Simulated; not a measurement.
# Geometry relaxation of Ni10O (part 4 of 4)

Ni10O (slab, 11 atoms in the cell); DFT PBE+D3(BJ), scalar-relativistic, plane waves, PAW, spin-polarised; cutoff 420 eV, 8×8×1 k-mesh, Gaussian smearing of 0.1 eV, collinear spins. The structure derives from an entry of the Crystallography Open Database. The input holds or restrains some coordinates.

Geometry of the input (Å; fractional positions):
```
3.4782  0.0000  0.0000
0.0000  3.4782  0.0000
0.0000  0.0000  25.9564
Ni 0.0000  0.5000  0.3275
Ni 0.5000  0.0000  0.3275
Ni 0.5000  0.5000  0.3945
Ni 0.0000  0.0000  0.3945
Ni 0.0000  0.5000  0.4622
Ni 0.5000  0.0000  0.4622
Ni 0.5000  0.5000  0.5300
Ni 0.0000  0.0000  0.5300
Ni 0.0000  0.5000  0.5958
Ni 0.5000  0.0000  0.5958
O  0.5000  0.0000  0.6690
```

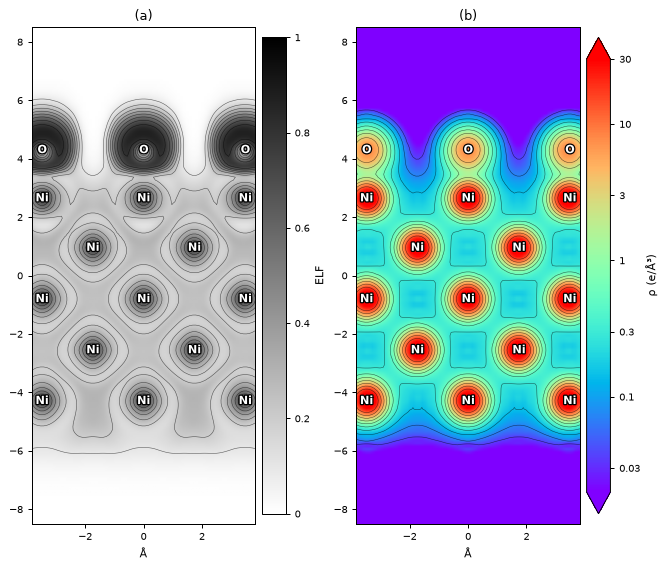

*(a) ELF; (b) valence electron density on the (010) plane of the calculation cell, a cut from vacuum to vacuum.*

Ni–O (1.64 Å): ρ is about 1.5 e/Å³ halfway; the ELF is about 0.35 at the midpoint; a polar contact without a shared pair, in a metal. The density dies away to nearly zero in the vacuum. The strong features right at Ni lie inside the PAW spheres (semicore, d or f shells) and say nothing about bonding.

Timing: the PBE+D3(BJ) relaxation behind this (11 atoms in its input) took 4 min of wall time on 4 threads of Intel Xeon Platinum 8488C (Sapphire Rapids), with a peak memory of 1.8 GiB. Command: `dft run input.yaml --threads 4 --pin off --max-ram 10240MiB --backend cpu --events-out ev --progress --plain --runs-dir out`. The host was shared, so the time is rough. The program was a development build.
